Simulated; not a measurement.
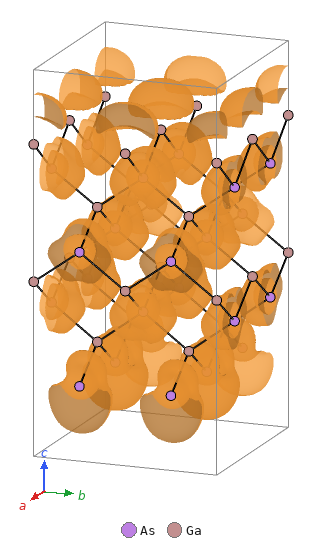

GaAs (slab). Isosurface of the ELF at 0.6 (orange), seen slightly off an axis. Only the valence region is drawn (cores and ρ < 0.01 e/Å³ removed). Sticks mark near contacts.

All numbers below come from DFT PBE, scalar-relativistic, plane waves, PAW.

In a PAW calculation such maps are meaningful between the atoms, not at the nuclei.

```xyz
8
Lattice="4.0626 0.0000 0.0000 0.0000 4.0626 0.0000 0.0000 0.0000 25.0544" Properties=species:S:1:pos:R:3 pbc="T T T"
As    0.0000    2.0313    7.4940
Ga    2.0313    2.0313    8.8853
As    2.0313    0.0000   10.3778
Ga    0.0000    0.0000   11.7786
As    0.0000    2.0313   13.2418
Ga    2.0313    2.0313   14.6639
As    2.0313    0.0000   16.1127
Ga    0.0000    0.0000   17.6634
```

Identify the bonds, lone pairs and shells in this picture.

Answer. The surface consists of four regions on As in which the atom's valence shell and bonds are merged and one lobe on Ga, pointing away from the bonds (lone pairs), counted in one cell of 8 atoms. Counts are for one cell; the picture repeats the cell along the surface.

Values along some short contacts:
Ga–As (2.46 Å): the ELF peaks at about 0.75 between the atoms. Ga–As (2.50 Å): the ELF peaks at about 0.80 between the atoms.

Does the calculation give a band gap?

Answer. It is metallic or semimetallic at this level of theory: no gap opens.

The PBE relaxation behind this (8 atoms in its input) took 4.7 min of wall time on one thread of Intel Xeon Platinum 8375C (Ice Lake), with a peak memory of 0.94 GiB. Command: `dft run input.yaml --threads 1 --pin off --max-ram 2560MiB --backend cpu --events-out ev --progress --plain --runs-dir out`. The host was shared, so the time is rough. The program was a development build.
